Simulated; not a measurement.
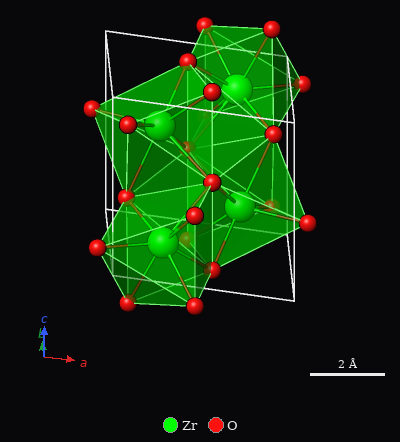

Fig. 1: The structure as given in the input (polyhedral view of the cell of the calculation, seen at an oblique angle; polyhedra are completed across the faces of the cell).

Run report: ZrO2, band-structure calculation (part 1 of 2)

The run: band-structure calculation of ZrO2 (P2₁/c, 12 atoms in the cell). Method and program: DFT, HSE06, plane waves, PAW, no spin polarisation (unnamed code).

The structure derives from a Materials Project entry. The geometry comes from this level: r2SCAN (a point of a series of strains). It belongs to a series of runs on one base structure; here: hydrostatic strain -3.0%. Figures and captions count atoms from 1; the log counts them from 0 in places.

### What the program printed
```
Warning: output.stress: scf.convergence.dr2_threshold = 1e-7 eV (the SCF's general default) is looser than the 1.2e-9 eV advised for a printed stress (1e-10 eV for each atom of the cell: 12). What an SCF threshold leaves in a stress goes as its square root, and in the free energy as the threshold itself, and one threshold admits the most on a small cell: of the crystals measured, under no hybrid functional and no lock of the moments, on runs that ended without the residual-converged pass, on stresses that held no estimate of that error, the worst erred by over 100 MPa in a component at 1e-7 eV an atom and by under 5 at 1e-10. Set scf.convergence.dr2_threshold to 1.2e-9 eV or tighter. The threshold is an SCF's pass mark: one that does not reach it within its budget of iterations ends unconverged, or closes short of it on a stop that the run arms, and scf.convergence.dr2_threshold's page says what that costs each kind of run
Warning: output.stress: scf.exx.energy_threshold = 1e-6 eV is looser than the 1.2e-7 eV advised for a stress under a hybrid functional (1e-8 eV for each atom of the cell: 12). Every SCF of the exchange loop can meet its threshold on dr2 while the loop round them stops early: no threshold on dr2 bounds what that leaves in the stress. Set scf.exx.energy_threshold to 1.2e-7 eV or tighter. The threshold is the loop's pass mark: a loop that does not reach it within its budget of cycles ends unconverged, and scf.exx.energy_threshold's page has the law
scf.n_extra_bands = 7 over 48 filled bands (N_el = 96.0): the run solves 55 bands
Engine: dft, x86_64-unknown-linux-gnu
Pseudopotentials: kind: paw
Pseudopotential: Zr, paw, valence charge 12, recommended cutoff 420 eV (normal), Zr.paw
Pseudopotential: O, paw, valence charge 6, recommended cutoff 420 eV (normal), O.paw
Functional definition: HSE06
  parameter a = 0.25
  parameter omega = 0.11/bohr
  exchange = pbe_x - a*pbe_x_sr(omega) + a*exact_x_sr(omega)
  correlation = pbe_c
davidson cushion auto → on  (no smearing: the cushion is to keep the highest requested band from converging to the state above it; pin scf.eigensolver.cushion to override)
Crystal: 12 atoms, lattice volume = 129.279 Å³
Basis set: ecut = 420 eV, 2525 PW (Γ), exchange–correlation on 72×72×72 points (8 copies of the dense FFT grid, shifted against one another)
Bands: 55, of which v1, the nominal top of the filled ones, is band 48 counted from 1 (47 counted from 0)
Symmetry: 4 space group operations
Space group: P21/c (ITA 14), of the structure as read, at distance tolerance 5.1e-5 Å
k-points: 30 of 64
Non-local potential: Zr, projectors of the file, l = 0: 3, l = 1: 2, l = 2: 2, l = 3: 2
Non-local potential: O, projectors of the file, l = 0: 2, l = 1: 2, l = 2: 1
PAW form: soft (Blöchl's): semilocal exchange-correlation on the pseudo side does not see the compensation charge
PAW frozen core: Zr, regenerated for the run's functional, and the local potential with it (the file was generated under x = pbe(κ = 0.804, μ = 0.2195149727645171), c = pbe(β = 0.06672455060314922))
PAW frozen core: O, regenerated for the run's functional, and the local potential with it (the file was generated under x = pbe(κ = 0.804, μ = 0.2195149727645171), c = pbe(β = 0.06672455060314922))
PAW one-centre angular grid: Zr, 590 points (default); XC on 64 Gauss nodes
PAW one-centre angular grid: O, 110 points (default); XC on 96 Gauss nodes
Initial density: superposition of atomic densities (neutral atoms: chi_scale 0, normalization atom), corrected by the library's trained network
Initial wavefunctions: pseudopotential atomic-orbital guess
Functional: x = pbe(κ = 0.804, μ = 0.2195149727645171), c = pbe(β = 0.06672455060314922), warm-up for x = pbe(κ = 0.804, μ = 0.2195149727645171) + 0.25 (exact − pbe) at short range (hse, ω = 0.20786987370883472 Å⁻¹), c = pbe(β = 0.06672455060314922); HSE06 as pw.x's `hse` composes it (authors' and Libxc's form: `xc: wpbeh`)
SCF iter   1: F=—  HF=-21295.144564 eV  |F-HF|=—  |Δ(HF+E_count)|=         —  Δρ=4.00e-3  dr2=7.86e-3  ethr=1.77e-3  ⟨swp⟩=5.3  Hψ=7657  notcnv=0
preconditioner: auto → none  [insulator: Δε(μ)=4.114 eV  Ē_g=16.470 eV  n_scr=34 (ndim 8)  ℏωp=30.6 eV  f_vac=0.005]
SCF iter   2: F=—  HF=-21295.151416 eV  |F-HF|=—  |Δ(HF+E_count)|=   6.85e-3  Δρ=2.34e-3  dr2=3.37e-3  ethr=8.19e-6  ⟨swp⟩=5.1  Hψ=6300  notcnv=0  defer=2
SCF iter   3: F=—  HF=-21295.152181 eV  |F-HF|=—  |Δ(HF+E_count)|=   7.65e-4  Δρ=1.60e-3  dr2=2.70e-3  ethr=3.51e-6  ⟨swp⟩=4.1  Hψ=4951  notcnv=0  defer=1
iter 4 solved again at ethr=7.65e-8 eV; its pass at ethr=2.81e-6 eV (dr2=7.35e-5 eV) is discarded
SCF iter   4: F=-21295.151879 eV  HF=-21295.151871 eV  |F-HF|=8.10e-6  |Δ(HF+E_count)|=   3.10e-4  Δρ=3.96e-4  dr2=7.50e-5  ethr=7.65e-8  ⟨swp⟩=3.0  Hψ=8240  notcnv=0
SCF 1 stopped early in 4 iterations: F = -21295.151879 eV  dr2 = 7.50e-5
  greatest PAW one-centre occupation: 0.995 electrons in one spin orbital (limit 2), on the Zr atom at site 3 (counted from 0), in its partial waves of l = 0
Initial density: handed on by an earlier stage of this run
Initial wavefunctions: those handed on with the density
Functional: x = pbe(κ = 0.804, μ = 0.2195149727645171) + 0.25 (exact − pbe) at short range (hse, ω = 0.20786987370883472 Å⁻¹), c = pbe(β = 0.06672455060314922); HSE06 as pw.x's `hse` composes it (authors' and Libxc's form: `xc: wpbeh`)
Exchange kernel: α = 0.2500, screened, ω = 0.2079 Å⁻¹, Wigner–Seitz truncation, v(0) = 1045.5725 eV·Å³, q-mesh 4×4×4, nearest image of the exchange supercell L = 20.00 Å, pair-density grid 30×30×32, without the augmentation charges, whose exchange is taken in its separable form by FFT convolution over the k-point mesh (sized by the pseudopotential files, 36×36×36 at the most), smooth part of the exact exchange by density-matrix convolution in up to 5.05 GiB of GPU memory as planned if the GPU has room (build and FFT work areas not counted)
Frozen-core exchange: fock
SCF iter   1: F=—  HF=-21304.183345 eV  |F-HF|=—  |Δ(HF+E_count)|=         —  Δρ=1.32e-2  dr2=3.42e-1  ethr=7.81e-7  ⟨swp⟩=7.4  Hψ=9295  notcnv=0
preconditioner: auto → none  [insulator: Δε(μ)=5.979 eV  Ē_g=19.060 eV  n_scr=34 (ndim 8)  ℏωp=30.6 eV  f_vac=0.004]
SCF iter   2: F=—  HF=-21304.082041 eV  |F-HF|=—  |Δ(HF+E_count)|=   1.01e-1  Δρ=9.61e-3  dr2=5.92e-2  ethr=7.81e-7  ⟨swp⟩=6.0  Hψ=8597  notcnv=0
SCF iter   3: F=—  HF=-21304.123489 eV  |F-HF|=—  |Δ(HF+E_count)|=   4.14e-2  Δρ=3.76e-3  dr2=1.39e-2  ethr=7.81e-7  ⟨swp⟩=5.0  Hψ=6737  notcnv=0
SCF iter   4: F=—  HF=-21304.118416 eV  |F-HF|=—  |Δ(HF+E_count)|=   5.07e-3  Δρ=1.52e-3  dr2=1.83e-3  ethr=7.81e-7  ⟨swp⟩=4.0  Hψ=5762  notcnv=0
SCF iter   5: F=—  HF=-21304.117951 eV  |F-HF|=—  |Δ(HF+E_count)|=   4.65e-4  Δρ=1.83e-4  dr2=5.47e-4  ethr=7.81e-7  ⟨swp⟩=3.0  Hψ=4001  notcnv=0
SCF iter   6: F=—  HF=-21304.123841 eV  |F-HF|=—  |Δ(HF+E_count)|=   5.89e-3  Δρ=1.38e-3  dr2=2.26e-3  ethr=1.81e-8  ⟨swp⟩=5.0  Hψ=7644  notcnv=0
SCF iter   7: F=—  HF=-21304.123138 eV  |F-HF|=—  |Δ(HF+E_count)|=   7.03e-4  Δρ=1.29e-4  dr2=2.74e-5  ethr=1.81e-8  ⟨swp⟩=5.0  Hψ=7331  notcnv=0
SCF iter   8: F=-21304.123132 eV  HF=-21304.123133 eV  |F-HF|=1.26e-6  |Δ(HF+E_count)|=   5.16e-6  Δρ=3.59e-5  dr2=9.09e-6  ethr=1.81e-8  ⟨swp⟩=3.7  Hψ=4700  notcnv=0
SCF 2 stopped early in 8 iterations: F = -21304.123132 eV  dr2 = 9.09e-6
  Residual-converged pass: ⟨swp⟩=4.0  Hψ=5017  notcnv=0  max |occ|·‖R‖ = 6.3e-6 eV (tolerance 6.7e-6 eV)  dr2=9.12e-6  dr2_onsite=1.21e-7  max |Δocc| = 0.0e0
  greatest PAW one-centre occupation: 0.993 electrons in one spin orbital (limit 2), on the Zr atom at site 3 (counted from 0), in its partial waves of l = 0
hybrid outer 1: dexx = +6.959e-2 eV, tail = 1.00e-4 eV
Exchange kernel: α = 0.2500, screened, ω = 0.2079 Å⁻¹, Wigner–Seitz truncation, v(0) = 1045.5725 eV·Å³, q-mesh 4×4×4, nearest image of the exchange supercell L = 20.00 Å, pair-density grid 30×30×32, without the augmentation charges, whose exchange is taken in its separable form by FFT convolution over the k-point mesh (sized by the pseudopotential files, 36×36×36 at the most), smooth part of the exact exchange by density-matrix convolution in up to 5.05 GiB of GPU memory as planned if the GPU has room (build and FFT work areas not counted)
Frozen-core exchange: fock
SCF iter   1: F=—  HF=-21304.122845 eV  |F-HF|=—  |Δ(HF+E_count)|=         —  Δρ=1.80e-4  dr2=4.07e-5  ethr=5.23e-7  ⟨swp⟩=3.2  Hψ=4060  notcnv=0
preconditioner: auto → none  [insulator: Δε(μ)=5.703 eV  Ē_g=18.942 eV  n_scr=34 (ndim 8)  ℏωp=30.6 eV  f_vac=0.006]
SCF iter   2: F=—  HF=-21304.122833 eV  |F-HF|=—  |Δ(HF+E_count)|=   1.26e-5  Δρ=2.22e-5  dr2=7.68e-7  ethr=4.12e-8  ⟨swp⟩=3.4  Hψ=4601  notcnv=0
SCF iter   3: F=—  HF=-21304.122837 eV  |F-HF|=—  |Δ(HF+E_count)|=   3.98e-6  Δρ=2.44e-5  dr2=7.60e-7  ethr=2.58e-10  ⟨swp⟩=5.9  Hψ=6001  notcnv=0
SCF iter   4: F=—  HF=-21304.122836 eV  |F-HF|=—  |Δ(HF+E_count)|=   2.09e-7  Δρ=8.52e-6  dr2=1.06e-7  ethr=2.58e-10  ⟨swp⟩=4.0  Hψ=5363  notcnv=0
SCF iter   5: F=—  HF=-21304.122836 eV  |F-HF|=—  |Δ(HF+E_count)|=   2.43e-8  Δρ=2.26e-6  dr2=1.22e-8  ethr=9.11e-11  ⟨swp⟩=3.0  Hψ=4395  notcnv=0
SCF iter   6: F=—  HF=-21304.122836 eV  |F-HF|=—  |Δ(HF+E_count)|=   9.22e-8  Δρ=2.26e-6  dr2=7.15e-9  ethr=3.44e-12  ⟨swp⟩=6.9  Hψ=6466  notcnv=0  defer=14
SCF iter   7: F=-21304.122836 eV  HF=-21304.122836 eV  |F-HF|=2.18e-11  |Δ(HF+E_count)|=   2.06e-9  Δρ=2.46e-7  dr2=7.83e-10  ethr=3.44e-12  ⟨swp⟩=3.1  Hψ=4654  notcnv=0
SCF 3 converged in 7 iterations: F = -21304.122836 eV  dr2 = 7.83e-10
  Residual-converged pass: ⟨swp⟩=2.3  Hψ=3432  notcnv=0  max |occ|·‖R‖ = 1.1e-6 eV (tolerance 1.1e-6 eV)  dr2=7.82e-10  dr2_onsite=6.76e-12  max |Δocc| = 0.0e0
  greatest PAW one-centre occupation: 0.993 electrons in one spin orbital (limit 2), on the Zr atom at site 1 (counted from 0), in its partial waves of l = 0
```

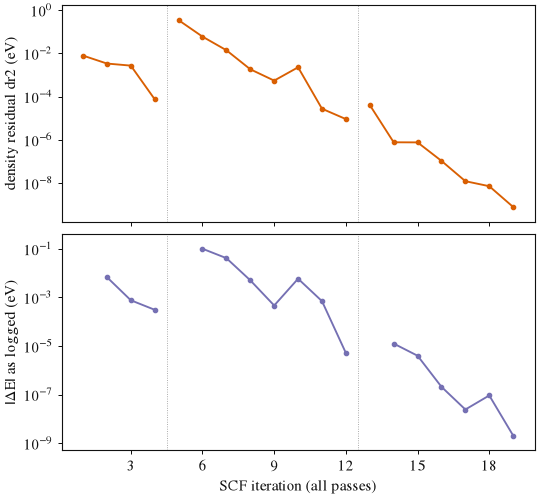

Fig. 2: Convergence of the self-consistent field: density residual dr2 and size of the energy change against the SCF iteration. The run starts with a semilocal functional; after that each stretch between dotted lines is one SCF of the hybrid functional between two exact rebuilds of the exchange operator by the outer loop. Early passes are stopped at a loose threshold. The passes take 4, 8 and 7 iterations.

```
hybrid outer 2: dexx = +4.859e-6 eV, tail = 2.05e-8 eV, Δε = 2.06e-3 eV (about 3.08e-5 eV left of the loop's levels), ΔF = 3.86e-3 eV/Å (tail 3.26e-4)
NSCF: frozen V_eff on 11 k-points
hybrid SCF converged: 2 outer / 15 inner (+4 warm-up), last move |dexx| = 4.86e-6 eV, tail = 2.05e-8 eV
Stability not checked: this state was not tested for a lower state beside it, because the functional holds exact exchange (a hybrid, or Hartree-Fock), whose exchange loop this test does not read (fock_operator; see scf.lower_state_search)
Free energy (F): -21304.122837 eV
Frozen-core exchange: fock
Harris-Foulkes:  -21304.122837 eV  (|F-HF|=2.18e-11)
Internal energy: -21304.122837 eV  (E = F + TS)
E sigma→0 (E₀):  -21304.122837 eV
Fermi energy:    10.659031 eV
--- Per-component energies (eV) ---
  E_band       = -425.641228
  E_kinetic    = 2781.004271
  E_local      = -4703.224573  (includes V_loc(G=0)·N_el)
  E_nonlocal   = 672.097879
  E_hartree    = 1577.488979
  E_xc         = -1005.155803
  E_vxc        = -1224.044689  (∫ρ·V_xc dr)
  E_exx        = -285.482235  (= α·E_x^exact, valence–valence)
  E_paw        = -13049.482086  (= ΣΔE_a)
  E_vpaw       = -535.507676  (= ΣTr[D̂ρ^β])
  E_aug_tail   = 0.019865  (compensation charges beyond the density's cutoff)
  E_ewald      = -7289.599458
  E_core_change = -1.789676  (= ΣΔE_core)
  E_smearing   = -0.000000  (= −TS)
  E_closure    = 0.000000  (closes the sum)
  Σ components = -21304.122837   (vs F -21304.122837, Δ=3.64e-12)
--- Forces (eV/Å), atoms counted from 1 ---
  atom   1  Zr     0.08181965    -0.02480104     0.07652690
  atom   2  Zr     0.08181965     0.02480104     0.07652690
  atom   3  Zr    -0.08181965    -0.02480104    -0.07652690
  atom   4  Zr    -0.08181965     0.02480104    -0.07652690
  atom   5  O     -0.01856176     0.04944361     0.10408960
  atom   6  O     -0.01856176    -0.04944361     0.10408960
  atom   7  O     -0.09632542     0.00510406    -0.00287003
  atom   8  O      0.09632542     0.00510406     0.00287003
  atom   9  O     -0.09632542    -0.00510406    -0.00287003
  atom  10  O      0.09632542    -0.00510406     0.00287003
  atom  11  O      0.01856176     0.04944361    -0.10408960
  atom  12  O      0.01856176    -0.04944361    -0.10408960
  max |Σ_I F_I| component: 1.04e-17 eV/Å
--- Stress (GPa, compression-positive) ---
       15.678314      -0.000000       3.171183
       -0.000000      21.882168       0.000000
        3.171183       0.000000      11.545568
  P = ⅓ Tr σ = 16.3687 GPa (163.687 kbar)
--- Band table (eV; the first three rows and the last of 30) ---
  k-point 0: bands = ["-39.2028", "-39.1013", "-39.0890", "-39.0856", "-16.8787", "-16.8191", "-16.7703", "-16.2181", "-16.1339", "-16.0318", "-15.9154", "-15.8839", "-15.8255", "-15.7478", "-15.7170", "-15.5979", "-8.8018", "-7.6797", "-7.5364", "-7.1754", "-6.6269", "-6.3980", "-5.9412", "-5.7992", "5.0329", "5.1335", "5.7340", "5.8829", "5.9122", "6.3757", "7.2726", "7.3295", "7.3353", "7.8045", "7.8194", "8.3824", "8.6399", "8.6594", "8.7272", "8.9161", "9.0734", "9.3338", "9.4887", "9.7801", "9.8852", "10.5733", "10.5769", "10.6205", "16.4863", "17.4573", "17.5415", "17.5944", "17.8631", "18.5310", "18.7965"]
```

Run time: the HSE06 single point behind this (12 atoms in its input) needed 82 s of wall time on one NVIDIA H100 GPU, with 2 threads of AMD EPYC 7R13 (Zen 3). The host was shared with other jobs. The unnamed code was a development build.
